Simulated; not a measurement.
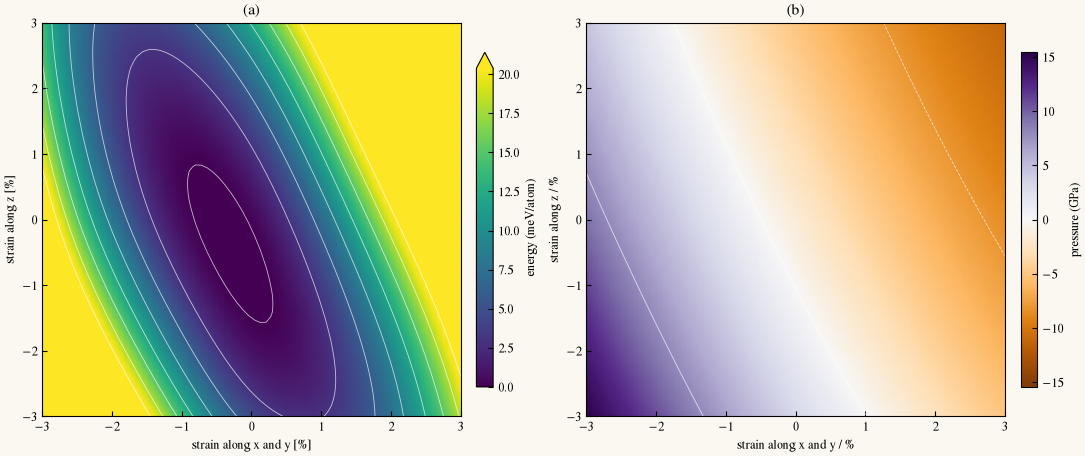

Au (P6_3/mmc, No. 194; 2 atoms in the cell). 
- The cell is strained homogeneously, by one strain along x and y and another along z, with fractional coordinates fixed (x along [1 0 0], z along [0 0 1] of the conventional cell).
- Coordinates scanned: (1) strain along x and y; (2) strain along z.
- The grid has 5 × 5 points.
- Points are written as (first, second).
- Energies: meV/atom, counted from the lowest grid point.
- The reference cell is the one listed in the database, not relaxed at this level.
- All numbers below come from DFT r2SCAN, scalar-relativistic, plane waves, PAW. Settings: cutoff 500 eV, k-mesh 18×18×10 in the order of the run's cell vectors, gaussian smearing 0.15 eV, no spin polarisation.

Panel (a) is the energy; panel (b) is the computed pressure, in GPa.

The picture shows a smooth colour map with a few white contour lines, one colour for all values above the top of the scale. Between grid points the surface is interpolated.

Question: How does the pressure vary over the map, and what is it at the lowest grid point?

Answer: It runs from −11.2 GPa at (3.0 %, 3.0 %) to 15.4 GPa at (−3.0 %, −3.0 %). At the lowest grid point, (0.0 %, −1.5 %), it is 0.7 GPa.
